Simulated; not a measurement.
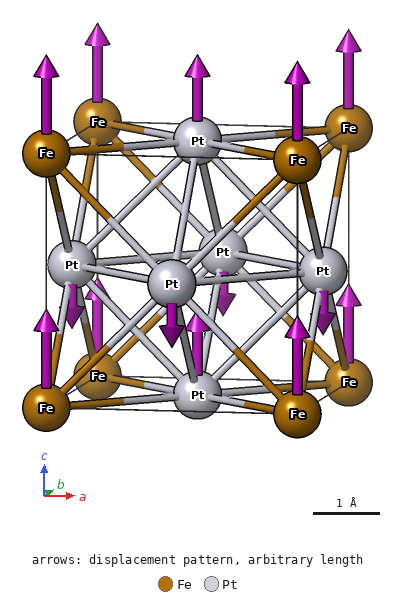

One vibrational mode of a crystal of FePt$_{3}$ at the zone centre. The purple arrows give the relative displacements of the atoms. The picture is a ball-and-stick view of the cell of the calculation, seen slightly off an axis.

Method: DFT PBE, scalar-relativistic, plane waves, PAW.

Input
```yaml
crystal:
  lattice:
    - [3.9117085306, 0.0, 0.0]
    - [0.0, 3.9117085306, 0.0]
    - [0.0, 0.0, 3.9117085306]
  atoms:
    - { symbol: Fe, position: [0.0, 0.0, 0.0], spin: 3.63 }
    - { symbol: Pt, position: [0.0, 0.5, 0.5], spin: 0.4 }
    - { symbol: Pt, position: [0.5, 0.0, 0.5], spin: 0.4 }
    - { symbol: Pt, position: [0.5, 0.5, 0.0], spin: 0.4 }
basis:
  ecutwfc: 420
kpoints:
  mp_grid: { grid: [12, 12, 12] }
hamiltonian:
  xc: pbe
scf:
  occupations: { method: gaussian, width: 0.2 }
output:
  eigenvalues: true
  populations: true
magnetization:
  spin_polarized: true
phonons:
  method: dfpt
  eigenvectors: true
```

Command:
```bash
dft run input.yaml --threads 2 --pin off --max-ram 7168MiB --backend cpu --events-out ev --progress --plain --runs-dir out
```

The frequencies depend somewhat on the k-mesh and the smearing.

### Describe the mode and give its frequency.

This is the T₁u mode (triply degenerate; one member of the set is drawn) at 181 cm⁻¹, the highest optical level, infrared-active by symmetry. All motion is along c; the kinetic energy is shared as Pt 82 %, Fe 18 %. The crystal is a metal, so free carriers screen the infrared response.

The PBE phonon run behind this took 12 min on 2 threads of Arm Neoverse N1, with a peak memory of 4.1 GiB. The host was shared, and the program was a development build.
